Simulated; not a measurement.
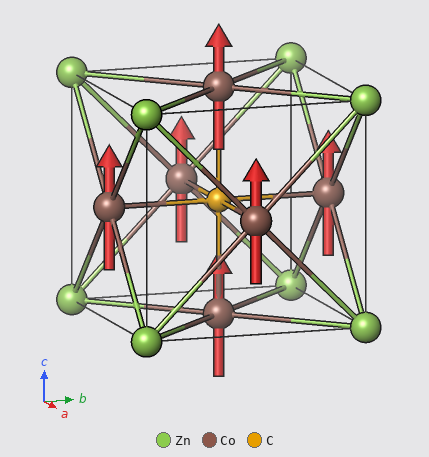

A ball-and-stick rendering, viewed slightly off an axis. The parallelepiped is the simulation cell. Arrows are the site magnetic moments above 0.25 μB (those induced on non-metal atoms are left out); longer means larger, and red and blue are up and down (without spin-orbit coupling the axis itself is arbitrary).

This is the state reached for ZnCo3C. Run with DFT PBE, scalar-relativistic, plane waves, PAW and these settings: a 420 eV plane-wave basis, a 10×10×10 k-point grid, Gaussian smearing of 0.1 eV, collinear spins.

**Name the magnetic order and give the moments.**

Ferromagnetic (within this cell). Site moments: 3 Co +0.4 μB. The net spin moment of the whole cell is 1.1 μB.

Starting structure: a structure based on an entry of the Materials Project. It is drawn as it came out of a relaxation with DFT PBE, scalar-relativistic, plane waves, PAW.

The PBE cell relaxation behind this (5 atoms in its input) needed 48 s on 2 threads of Arm Neoverse V1, with a peak memory of 0.49 GiB. The host was shared, so the time is rough. The program was a development build.
